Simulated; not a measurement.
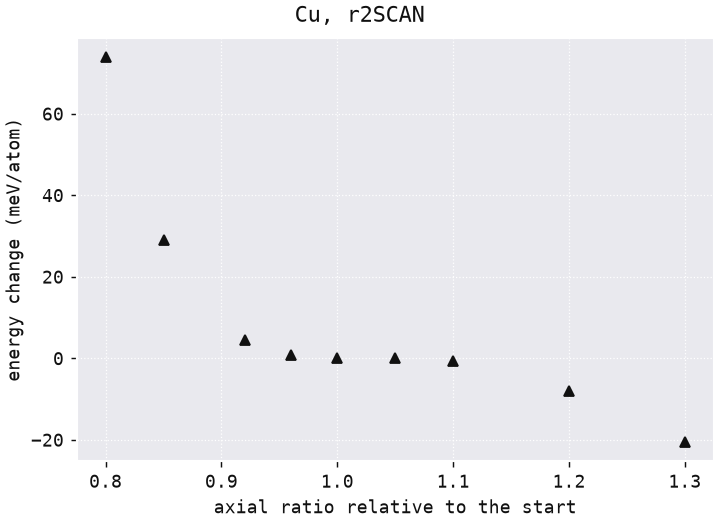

The picture above shows the energy change against relative axial ratio for Cu, space group I4/mmm (No. 139).

Structure:
```
CELL_PARAMETERS angstrom
-1.44279 1.44279 1.37608
1.44279 -1.44279 1.37608
1.44279 1.44279 -1.37608
ATOMIC_POSITIONS crystal
Cu 0.00000 0.00000 0.00000
```

Computed with an electronic-structure code: deformation of a crystal at fixed volume, lengths along the axis scaled against those across it, fractional coordinates fixed, by plane-wave density functional theory with PAW datasets, free energies less that of the undisturbed cell, pressure positive in compression; scalar-relativistic. Level: r2SCAN, no spin polarisation.

wave cutoff 500 eV; k mesh 26×26×26; occupations Gaussian; smearing width 0.15 eV; k shift (0, 0, 0) (mesh steps); start as given; path tetragonal; axis direction (0, 0, 1) (Cartesian unit vector).

From this curve and the settings, what does the calculation give for the pressure at the same points?

The pressure goes from 4.587 GPa at relative axial ratio 0.80 to 0.095 GPa at 1.30, not monotonically.

```csv
axial ratio relative to the start,pressure (GPa)
0.80,4.587
0.85,2.358
0.92,0.779
0.96,0.449
1.00,0.292
1.05,0.231
1.10,0.268
1.20,0.277
1.30,0.095
```

Keep in mind: reference crystal is not relaxed; the atomic fractions, and in a volume scan the shape, are frozen while scaling, which makes layered, chain and framework solids too stiff.

Time and hardware: 9 of the runs behind this (r2SCAN single point) took 19 to 23 s of wall time each (median 19 s), on one thread of Intel Xeon at 2.7 GHz. Launch command: `dft run input.yaml --threads 1 --pin off --max-ram 2560MiB --backend cpu --events-out ev --progress --plain --runs-dir out`. The hosts were shared, and the program was a development build.
